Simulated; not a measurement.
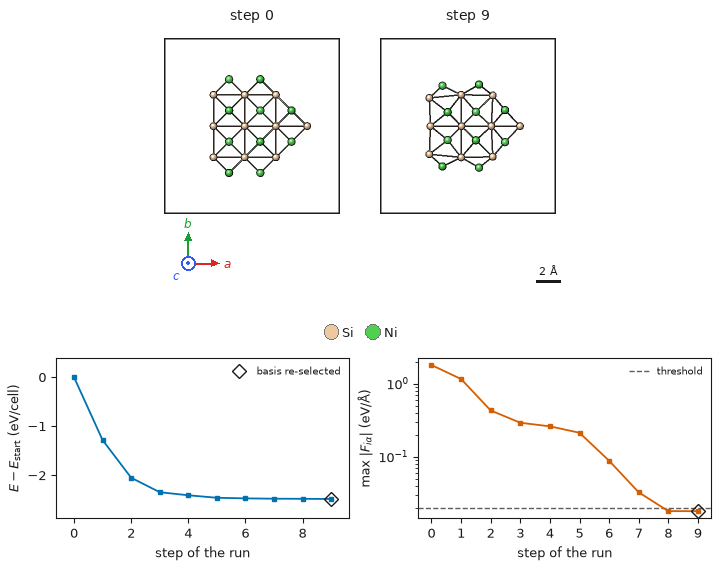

First and last geometry of a relaxation of a wire of composition Si₂Ni, with the history of the run. The picture is a ball-and-stick view of the cell of the calculation, with the vacuum cut short (origin shifted), seen along the c axis.

Case: wire along [0 0 1], 30 atoms a period.

Method: DFT PBEsol, scalar-relativistic, plane waves, PAW.

The input:
```yaml
crystal:
  lattice:
    - [17.1, 0.0, 0.0]
    - [0.0, 17.4, 0.0]
    - [0.0, 0.0, 5.3913419787]
  atoms:
    - { symbol: Si, position: [0.2635376325, 0.5, 0.75] }
    - { symbol: Si, position: [0.5788207892, 0.5, 0.75] }
    - { symbol: Si, position: [0.2635376325, 0.3450763799, 0.75] }
    - { symbol: Si, position: [0.2635376325, 0.6549236201, 0.75] }
    - { symbol: Si, position: [0.5788207892, 0.3450763799, 0.75] }
    - { symbol: Si, position: [0.5788207892, 0.6549236201, 0.75] }
    - { symbol: Ni, position: [0.5, 0.2676145699, 0.0] }
    - { symbol: Ni, position: [0.5, 0.57746181, 0.0] }
    - { symbol: Si, position: [0.2635376325, 0.3450763799, 0.25] }
    - { symbol: Si, position: [0.2635376325, 0.6549236201, 0.25] }
    - { symbol: Si, position: [0.5788207892, 0.3450763799, 0.25] }
    - { symbol: Si, position: [0.5788207892, 0.6549236201, 0.25] }
    - { symbol: Si, position: [0.2635376325, 0.5, 0.25] }
    - { symbol: Si, position: [0.5788207892, 0.5, 0.25] }
    - { symbol: Ni, position: [0.5, 0.42253819, 0.5] }
    - { symbol: Ni, position: [0.5, 0.7323854301, 0.5] }
    - { symbol: Si, position: [0.4211792108, 0.5, 0.25] }
    - { symbol: Si, position: [0.7364623675, 0.5, 0.25] }
    - { symbol: Si, position: [0.4211792108, 0.3450763799, 0.25] }
    - { symbol: Si, position: [0.4211792108, 0.6549236201, 0.25] }
    - { symbol: Ni, position: [0.3423584217, 0.2676145699, 0.5] }
    - { symbol: Ni, position: [0.3423584217, 0.57746181, 0.5] }
    - { symbol: Ni, position: [0.6576415783, 0.57746181, 0.5] }
    - { symbol: Si, position: [0.4211792108, 0.3450763799, 0.75] }
    - { symbol: Si, position: [0.4211792108, 0.6549236201, 0.75] }
    - { symbol: Si, position: [0.4211792108, 0.5, 0.75] }
    - { symbol: Si, position: [0.7364623675, 0.5, 0.75] }
    - { symbol: Ni, position: [0.3423584217, 0.42253819, 0.0] }
    - { symbol: Ni, position: [0.3423584217, 0.7323854301, 0.0] }
    - { symbol: Ni, position: [0.6576415783, 0.42253819, 0.0] }
basis:
  ecutwfc: 420
kpoints:
  mp_grid: { grid: [1, 1, 10] }
hamiltonian:
  xc: pbesol
scf:
  occupations: { method: gaussian, width: 0.05 }
output:
  forces: true
  stress: true
  eigenvalues: true
  populations: true
  write_density: true
  write_potential: true
  elf: true
  volumetric_format: npy
relax:
  adjacent_minimum: "off"
  f_tol: 0.02
  max_steps: 45
  cell: { fix: [a, b, alpha, beta, gamma], stress_tol: 0.03 }
```

Launched with:
```bash
dft run input.yaml --threads 4 --pin off --max-ram 11264MiB --backend cpu --events-out ev --progress --plain --runs-dir out
```

What do the curves and the structures tell?

Answer. It converged. After 8 accepted moves (9 points after the start) the energy has fallen by 2.482 eV per cell of the calculation. Largest force component: 1.8 eV/Å at the start, 0.018 eV/Å at the end. At 1 point the geometry stayed and the basis and grid were re-selected for the new cell (energy shift of 3.6 meV per cell of the calculation at most each time). The largest moves relative to the structure's centre, 0.60 Å, are those of Ni21 and Ni29. By element the largest moves are Ni 0.60 Å, Si 0.31 Å. Along the periodic axis the drawn cell goes c 5.391 → 5.517 Å (+2.3 %). Some distances before and after: Si5–Si11 2.696 → 3.193 Å, Si3–Si9 2.696 → 3.082 Å, Si5–Si11 (another image) 2.696 → 2.324 Å, Si3–Si9 (another image) 2.696 → 2.435 Å. Bond angles that change, for instance: Si6–Ni16–Si12 70.5° → 93.2°, Si6–Ni16–Si20 109.5° → 130.6°, Ni16–Si12–Ni23 109.5° → 88.7°.

Run time: the PBEsol cell relaxation behind this (30 atoms in its input) took 23 min of wall time on 4 threads of AMD EPYC 7R43 (Zen 3), with a peak memory of 5 GiB. The host was shared with other jobs. The program was a development build.
